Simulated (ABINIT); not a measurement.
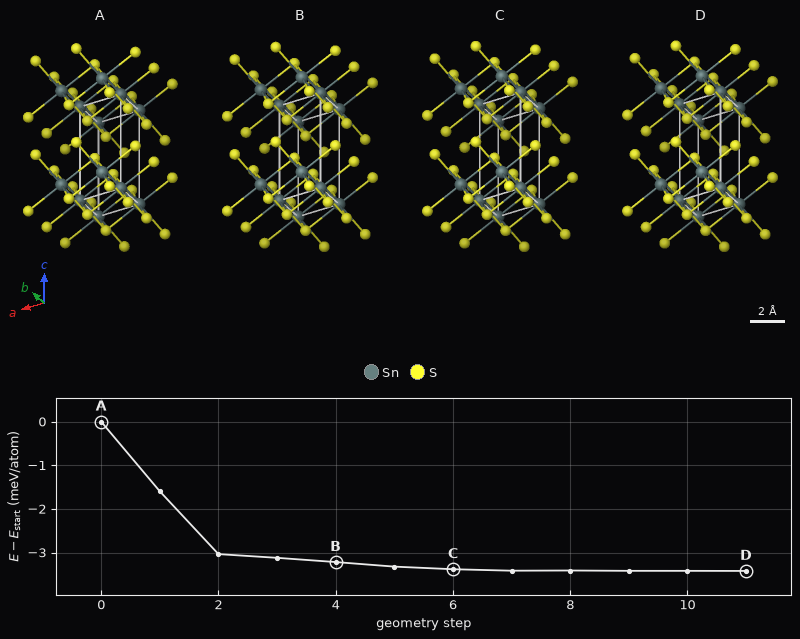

Frames of a relaxation of solid SnS₂ (set up in P-3m1), marked on the history of the run. Style: ball-and-stick. Shown: the cell of the calculation, repeated 1 × 2 × 1 with one cell outlined, from a free direction.

The run lets cell and atoms move.

Method: Kohn-Sham DFT of a periodic cell, PBEsol, JTH PAW PBE v2.0 sp in ABINIT 10.8.3.

The input:
```
# Pseudopotentials
pp_dirpath "./"
pseudos "Sn.GGA_PBE-JTH_sp.xml, S.GGA_PBE-JTH.xml"

# Structure
acell 3*1.0
rprim
     6.8767133675     0.0000000000     0.0000000000
    -3.4383566838     5.9554084709     0.0000000000
     0.0000000000     0.0000000000    11.0889128993
ntypat 2
znucl 50 16
natom 3
typat 1 2 2
chkprim 0
chksymtnons 0
tolsym 1.0e-6
xred
            0.0            0.0            0.0
            2/3            1/3            3/4
            1/3            2/3            1/4

# Plane-wave basis
ecut 15.0
pawecutdg 30.0
ecutsm 0.5

# k points
kptopt 1
ngkpt 6 6 4
nshiftk 1
shiftk 0.0 0.0 0.0

# Exchange and correlation
ixc -116133

# Bands and occupations
nband 12
occopt 3
tsmear 0.05 eV

# SCF cycle
nstep 80
tolvrs 1.0e-12

# Output
iomode 3
prteig 0
prtebands 0
prtwf 0
prtden 0

# Relaxation
ionmov 22
optcell 2
ntime 50
tolmxf 2.0e-5
dilatmx 1.08
```

Run as
```bash
abinit run.abi > log 2>&1
```

### What happens along the run?

Over 11 geometry steps the energy falls by 3.4 meV per atom. The largest force component goes from 0.2 to 0.00039 eV/Å. The pressure goes from 1.97 to 0.00 GPa. The largest moves relative to the cell, 0.026 Å, are those of S atoms. Sn stays in place. The volume changes by +3.9 %, with a = b 3.639 → 3.664 Å (+0.7 %), c 5.868 → 6.015 Å (+2.5 %). Among the contacts that change: S–Sn 2.562 → 2.580 Å. The space group stays P-3m1 (No. 164). From step 0 to 4: volume +2.8 %, energy −3.2 meV per atom. From step 4 to 6: volume +0.8 %, energy −0.2 meV per atom. From step 6 to 11: volume +0.3 %, energy 0.0 meV per atom.

Timing: the PBEsol cell relaxation behind this (3 atoms in its input) took 3.9 min (wall time) on one thread of Arm Neoverse V2. The host was shared, so the time is rough.
